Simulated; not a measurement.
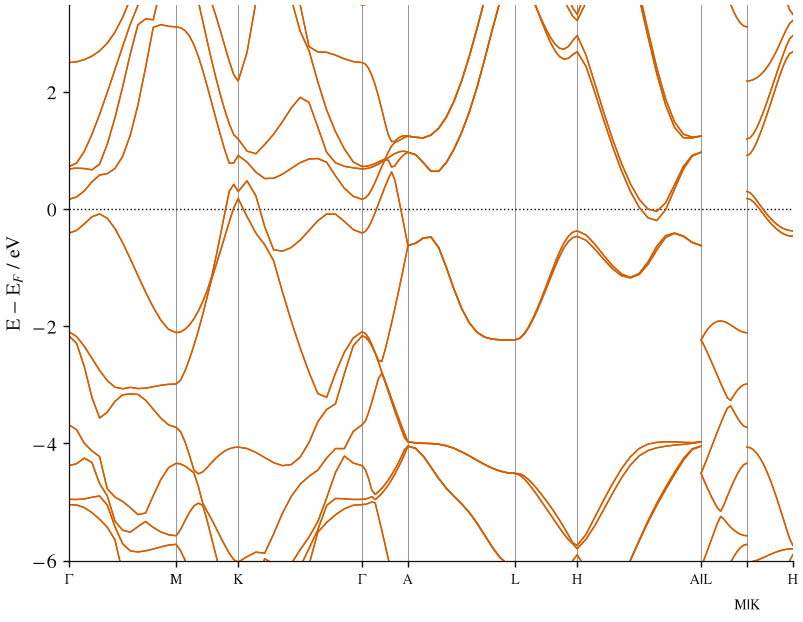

Band structure. Energies are counted from the Fermi level.

### Which Bravais lattice do the labels of the path belong to?

A hexagonal (primitive) lattice: the path Γ–M–K–Γ–A–L–H–A|L–M|K–H runs through the special points of its Brillouin zone.

System: NiAs-type TaN, space group P6_3/mmc, 4 atoms in the cell.

```cif
data_structure
_symmetry_space_group_name_H-M 'P6_3/mmc'
_symmetry_Int_Tables_number 194
_cell_length_a 2.9218
_cell_length_b 2.9218
_cell_length_c 5.9165
_cell_angle_alpha 90.000
_cell_angle_beta 90.000
_cell_angle_gamma 120.000
_cell_volume 43.74
loop_
_atom_site_label
_atom_site_type_symbol
_atom_site_symmetry_multiplicity
_atom_site_Wyckoff_symbol
_atom_site_fract_x
_atom_site_fract_y
_atom_site_fract_z
_atom_site_occupancy
Ta1 Ta 2 a 0.00000 0.00000 0.50000 1
N1 N 2 c 0.33333 0.66667 0.25000 1
```

Method: r2SCAN, built-in PAW, spin-orbit coupling, no magnetisation, 7×7×4 k mesh, 500 eV cutoff, Fermi-Dirac smearing of 0.05 eV.

### Is there a gap at the Fermi level?

A metal: bands cross the Fermi level along this path.

### Which levels at H lie nearest to the Fermi level?

At H the nearest levels lie 0.37 eV below and 2.68 eV above the Fermi level.

The PAW data sets were made with another functional. The k mesh is thin for a metal, so its Fermi level is uncertain. The cell is at −6 GPa in this functional. The usual form of TaN is the ε phase (P-62m). Bands are joined in order of energy, so crossings between the computed points show as kinks or gaps.

Cost: a run of the r2SCAN band structure with spin-orbit coupling behind this (4 atoms in its input) took 65 s of wall time on one thread of Intel Xeon at 2.3 GHz, with a peak memory of 0.66 GiB. Launch command: `dft run input.yaml --threads 1 --pin off --max-ram 3584MiB --backend cpu --events-out ev --progress --plain --runs-dir out`. The host was shared with other jobs. The program was a development build.
